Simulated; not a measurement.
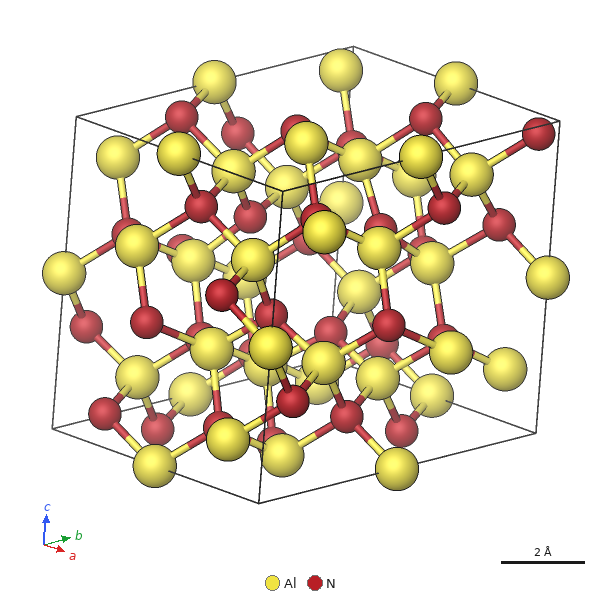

Structure drawing (ball-and-stick), viewed from a general direction. Lines trace the edges of the supercell. The host is AlN, in a cell of 48 sites, and the cell carries a charge of -3.

**What imperfection does the supercell contain?**

An aluminium vacancy. Around the empty site lie four N at about 2.1 to 2.2 Å.

Method used: DFT PBE, scalar-relativistic, plane waves, PAW. It ran with an energy cutoff of 420 eV, 2×2×2 k-mesh, Gaussian smearing of 0.01 eV, collinear spins.

**Does the defect leave unpaired spin?**

No net moment in this solution.

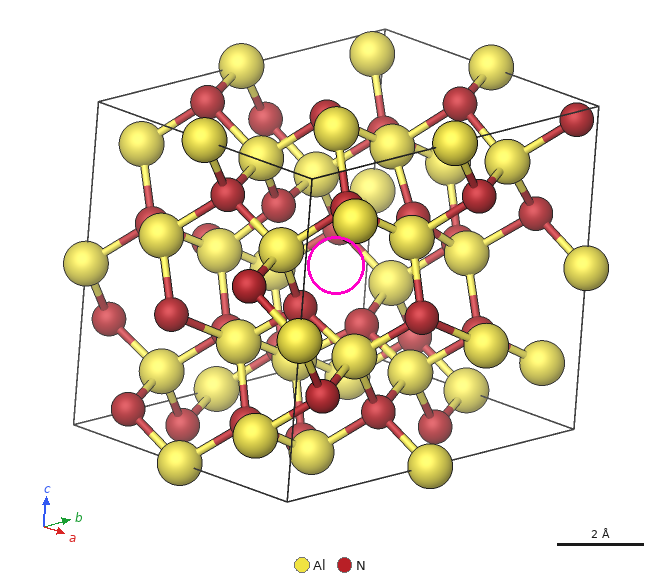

The same cell with a ring at the defect's site.

The atoms were relaxed in the host's cell with the program, DFT PBE, scalar-relativistic, plane waves, PAW.

Time and hardware: a run of the PBE relaxation behind this (47 atoms in its input) took 74 s on 4 threads of Arm Neoverse V2, with a peak memory of 1.6 GiB. The machine was shared with other jobs. The program was a development build.
